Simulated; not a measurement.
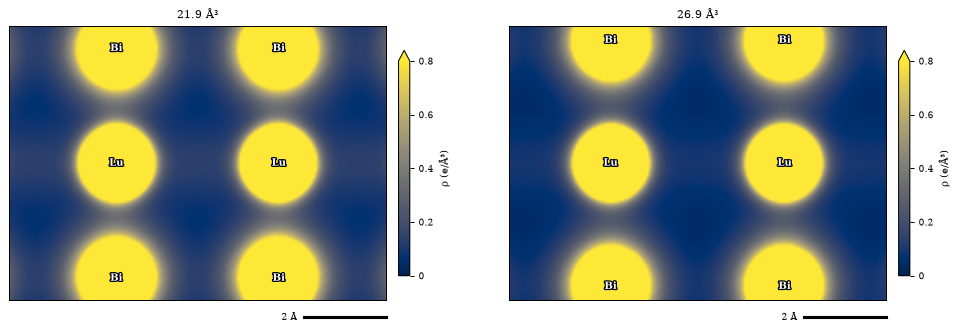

LuBi. The valence electron density of cells scaled evenly to different volumes (given per atom above each panel), on the (101̄) plane of each (indices in the axes of the cell below), at one length scale and on one colour scale.

A structure from a database of computed crystals, not necessarily the ambient phase.

Method: Kohn-Sham DFT of a periodic cell, PBEsol, built-in PAW.

The density is the valence pseudo-density of a PAW calculation; it isn't the true density close to the nuclei.

The largest cell:

```cif
data_structure
_symmetry_space_group_name_H-M 'P 1'
_symmetry_Int_Tables_number 1
_cell_length_a 4.2366
_cell_length_b 4.2366
_cell_length_c 4.2366
_cell_angle_alpha 60.000
_cell_angle_beta 60.000
_cell_angle_gamma 60.000
_cell_volume 53.77
loop_
_atom_site_label
_atom_site_type_symbol
_atom_site_fract_x
_atom_site_fract_y
_atom_site_fract_z
_atom_site_occupancy
Bi1 Bi 0.00000 0.00000 0.00000 1
Lu1 Lu 0.50000 0.50000 0.50000 1
```

| volume (Å³/atom) | Lu–Bi contact in the plane (Å) | ρ at its midpoint (e/Å³) | pressure (GPa) | 
| --- | --- | --- | --- |
| 21.88 | 2.797 | 0.353 | 30.0 | 
| 25.42 | 2.940 | ? | ? | 
| 26.88 | 2.996 | 0.267 | 5.0 | 

Estimate the missing row, and compare with the calculation.

Answer. Over the known rows ln ρ falls by 1.40 per Å of Lu–Bi distance (the line through the two), which gives 0.289 e/Å³ at 2.940 Å; the calculation gives 0.288 e/Å³. For the pressure, a straight line in volume between the neighbouring rows gives 12.3 GPa; the calculation gives 10.0, lower because pressure rises ever faster on compression.

Time and hardware: 3 timed runs behind this (PBEsol cell relaxation; inputs of 2 atoms) took 9.1 to 10 s of wall time each, on 2 threads of Arm Neoverse V2. Launch command: `dft run input.yaml --threads 2 --pin off --max-ram 5632MiB --backend cpu --events-out ev --progress --plain --runs-dir out`. The hosts were shared with other jobs. The program was a development build.
